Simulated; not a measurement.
InSe: single-point calculation

System: InSe (4 atoms in the cell).
Method: DFT, PBE, plane waves, PAW, no spin polarisation.

The structure derives from an entry of the Crystallography Open Database. Some settings of this run were made unusual or wrong on purpose. Figures and captions count atoms from 1; the log counts them from 0 in places.

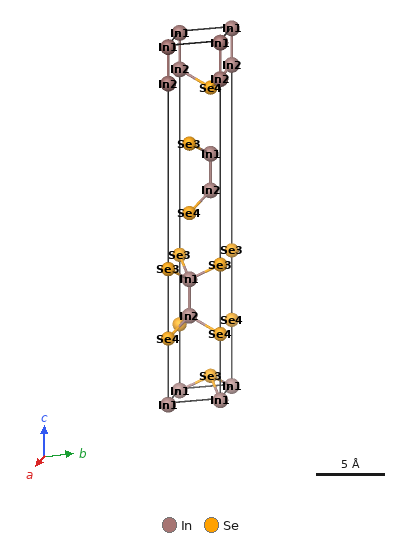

*The structure as given in the input (ball-and-stick view of the cell 3 times as large as that of the calculation, set on its symmetry axes, seen slightly off an axis; atoms are numbered from 1 in the order of the input). An atom can appear more than once, as a periodic image.*

What the run reported:

```tsv
quantity	value
outcome	converged
space group (tolerance 0.01 Å)	R3m (160)
electrons treated	58
free energy	−22135.9510 eV
Fermi energy	5.863 eV
pressure	0.00 GPa
largest force (length of the vector)	under 0.001 eV/Å
hardware	4 threads of Arm Neoverse V2, 24 GiB of memory available, shared host
wall time	36 s (CPU time 2.4 min)
peak memory	1.6 GiB
```

Notes:

This input holds a deliberate fault: a mesh that breaks the symmetry (`kpoints.mp_grid.grid`). It hardly changed the energy here: the run converged to that of the sound run within 1 meV per atom. The program warns: the k-point mesh lowers the symmetry that the run can use.

Input file:
```yaml
crystal:
  lattice:
    - [2.044365166873, 1.180314779416, 9.2175415852]
    - [-2.044365166873, 1.180314779416, 9.2175415852]
    - [0.0, -2.360629558832, 9.2175415852]
  atoms:
    - { symbol: In, position: [0.0050015285, 0.0050015285, 0.0050015285] }
    - { symbol: In, position: [0.107179134, 0.107179134, 0.107179134] }
    - { symbol: Se, position: [0.6256740561, 0.6256740561, 0.6256740561] }
    - { symbol: Se, position: [0.8198452814, 0.8198452814, 0.8198452814] }
basis:
  ecutwfc: 420
  ecutrho_ratio: 4
kpoints:
  mp_grid: { grid: [10, 9, 11] }
hamiltonian:
  xc: pbe
scf:
  occupations: { method: gaussian, width: 0.05 }
  max_iter: 80
output:
  forces: true
  stress: true
```

Launch command:
```bash
dft run input.yaml --threads 4 --pin off --max-ram 7168MiB --backend cpu --events-out ev --progress --plain --runs-dir out
```

What the program printed:
```
Warning: crystal.symmetry: narrowed to the stabiliser of the k-point mesh — unitary ops 6 → 1; excluded 5 operations that carry a point of the 10×9×11 mesh (shift [0, 0, 0]) off the mesh (the run samples exactly the mesh kpoints.mp_grid names, as under crystal.symmetry.detect: false, and its converged state has the mesh's symmetry, not the crystal's; ε∞, the Born charges and the force constants of a linear response (`dielectric:` by the response, `phonons.method: dfpt`) are averaged over those of the crystal's operations that the state keeps within a tolerance, where `mesh_tensors`, `unaveraged_element` or `gamma_mean_max_change_ev_ang2` stands beside them; a row that `dielectric.field_direction` solves alone is averaged likewise, with nothing beside; a Γ-centred mesh of equal divisions is mapped onto itself by every operation and keeps the whole group, as does a half-shifted one under kpoints.further_shifts: images)
basis.fft_grid_basis auto: the FFT boxes are laid along the combinations [[1, 0, -1], [0, 1, -1], [0, 0, 1]] of the cell's own vectors, 4.089, 4.089 and 9.515 Å long. The dense box has 30×30×64 points. Along the cell's own vectors, as sized, it would have 64×64×64, 4.55 times as many. Of the 6 symmetry operations that the crystal satisfies within crystal.symmetry.tolerance (time reversal apart; of a slab, those that keep its plane) the dense box along the cell's own vectors carries 6, and the one as laid loses 4 of those. basis.fft_grid_basis: typed keeps the cell's own vectors: state it where this run's energies or levels are differenced outside the engine with another run's, or held beside a run that keeps those vectors.
Engine: dft, aarch64-unknown-linux-gnu
Pseudopotentials: kind: paw
Pseudopotential: In, paw, valence charge 13, recommended cutoff 420 eV (normal), In.paw
Pseudopotential: Se, paw, valence charge 16, recommended cutoff 420 eV (normal), Se.paw
Functional definition: PBE
  parameter kappa = 0.804
  parameter beta = 0.06672455060314922
  exchange = pbe_x(kappa = kappa, mu = beta*pi^2/3)
  correlation = pbe_c(beta = beta)
Crystal: 4 atoms, lattice volume = 133.451 Å³
Basis set: ecut = 420 eV, 2587 PW (Γ), FFT grids on a1−a3, a2−a3, a3, exchange–correlation on 60×60×128 points (8 copies of the dense FFT grid, shifted against one another)
Bands: 33, of which v1, the nominal top of the filled ones, is band 29 counted from 1 (28 counted from 0)
Symmetry: 1 space group operations
k-points: 496 of 990 (time reversal used)
Non-local potential: In, projectors of the file, l = 0: 2, l = 1: 2, l = 2: 2, l = 3: 2
Non-local potential: Se, projectors of the file, l = 0: 2, l = 1: 2, l = 2: 3, l = 3: 1
PAW form: soft (Blöchl's): semilocal exchange-correlation on the pseudo side does not see the compensation charge
PAW one-centre angular grid: In, 590 points (default); XC on 64 Gauss nodes
PAW one-centre angular grid: Se, 590 points (default); XC on 64 Gauss nodes
Initial density: superposition of atomic densities (neutral atoms: chi_scale 0, normalization atom), corrected by the library's trained network
Initial wavefunctions: pseudopotential atomic-orbital guess
Functional: x = pbe(κ = 0.804, μ = 0.2195149727645171), c = pbe(β = 0.06672455060314922)
SCF iter   1: F=—  HF=-22135.954184 eV  |F-HF|=—  |Δ(HF+E_count)|=         —  Δρ=1.71e-3  dr2=5.20e-3  ethr=1.77e-3  ⟨swp⟩=6.2  Hψ=64818  notcnv=0
preconditioner: auto → Resta (q_TF=auto, 2.375 Å⁻¹)  ε∞=3.3  [insulator: Δε(μ)=0.938 eV  Ē_g=13.024 eV  σ=0.050 eV  W_gap=1.00  n_scr=30 (ndim 8)  ℏωp=19.8 eV  f_vac=0.183  D(μ)=0.00/eV (n_scr^D=0)  ε∞_Penn≈3.3]
SCF iter   2: F=—  HF=-22135.950953 eV  |F-HF|=—  |Δ(HF+E_count)|=   3.23e-3  Δρ=9.02e-4  dr2=1.17e-3  ethr=8.97e-6  ⟨swp⟩=2.0  Hψ=30085  notcnv=0
SCF iter   3: F=—  HF=-22135.950949 eV  |F-HF|=—  |Δ(HF+E_count)|=   4.00e-6  Δρ=3.69e-4  dr2=2.31e-4  ethr=2.01e-6  ⟨swp⟩=2.0  Hψ=25088  notcnv=0
SCF iter   4: F=—  HF=-22135.951035 eV  |F-HF|=—  |Δ(HF+E_count)|=   8.69e-5  Δρ=1.08e-4  dr2=1.47e-5  ethr=3.98e-7  ⟨swp⟩=2.0  Hψ=20832  notcnv=0
SCF iter   5: F=—  HF=-22135.951049 eV  |F-HF|=—  |Δ(HF+E_count)|=   1.38e-5  Δρ=3.97e-5  dr2=3.45e-6  ethr=2.53e-8  ⟨swp⟩=2.0  Hψ=25792  notcnv=0
SCF iter   6: F=—  HF=-22135.951049 eV  |F-HF|=—  |Δ(HF+E_count)|=   2.47e-8  Δρ=1.22e-5  dr2=2.38e-7  ethr=5.94e-9  ⟨swp⟩=2.0  Hψ=25792  notcnv=0
SCF iter   7: F=-22135.951050 eV  HF=-22135.951050 eV  |F-HF|=8.41e-9  |Δ(HF+E_count)|=   3.37e-7  Δρ=2.41e-6  dr2=1.18e-8  ethr=2.30e-10  ⟨swp⟩=4.0  Hψ=58413  notcnv=0
SCF 1 converged in 7 iterations: F = -22135.951050 eV  dr2 = 1.18e-8
  greatest PAW one-centre occupation: 1.000 electrons in one spin orbital (limit 2), on the Se atom at site 3 (counted from 0), in its partial waves of l = 2
```

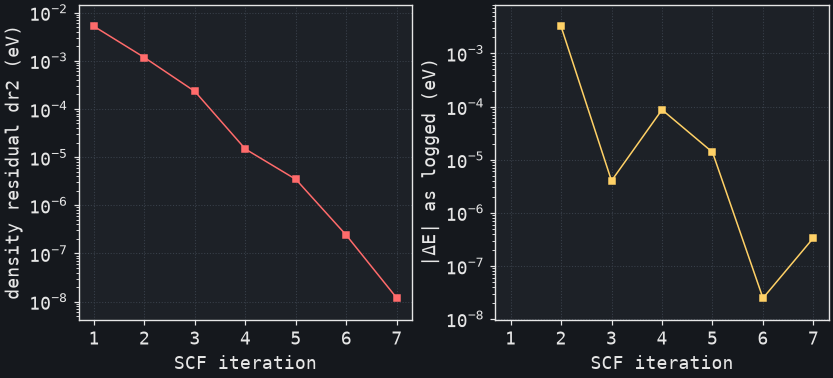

*Convergence of the self-consistent field: density residual dr2 and size of the energy change against the SCF iteration.*

The residual falls at every step.

```
SCF converged after 7 iterations
Free energy (F): -22135.951050 eV
Harris-Foulkes:  -22135.951050 eV  (|F-HF|=8.41e-9)
Internal energy: -22135.951050 eV  (E = F + TS)
E sigma→0 (E₀):  -22135.951050 eV
Fermi energy:    5.863326 eV
--- Per-component energies (eV) ---
  E_band       = -997.920554
  E_kinetic    = 720.550271
  E_local      = -8659.560936  (includes V_loc(G=0)·N_el)
  E_nonlocal   = -457.007120
  E_hartree    = 3980.283550
  E_xc         = -637.660504
  E_vxc        = -393.020566  (∫ρ·V_xc dr)
  E_paw        = -12132.815008  (= ΣΔE_a)
  E_vpaw       = -169.449351  (= ΣTr[D̂ρ^β])
  E_aug_tail   = -0.001160  (compensation charges beyond the density's cutoff)
  E_ewald      = -4949.740143
  E_smearing   = -0.000000  (= −TS)
  E_closure    = -0.000000  (closes the sum)
  Σ components = -22135.951050   (vs F -22135.951050, Δ=0.00e0)
--- Forces (eV/Å), atoms counted from 1 ---
  atom   1  In    -0.00000108    -0.00000822     0.00032604
  atom   2  In    -0.00001484    -0.00000951    -0.00023075
  atom   3  Se    -0.00000049     0.00000520     0.00016464
  atom   4  Se     0.00001642     0.00001239    -0.00029196
  max |Σ_I F_I| component: 3.20e-5 eV/Å
--- Stress (GPa, compression-positive) ---
       -0.008161      -0.000077      -0.000004
       -0.000077      -0.007981      -0.000019
       -0.000004      -0.000019       0.030728
  P = ⅓ Tr σ = 0.0049 GPa (0.049 kbar)
```
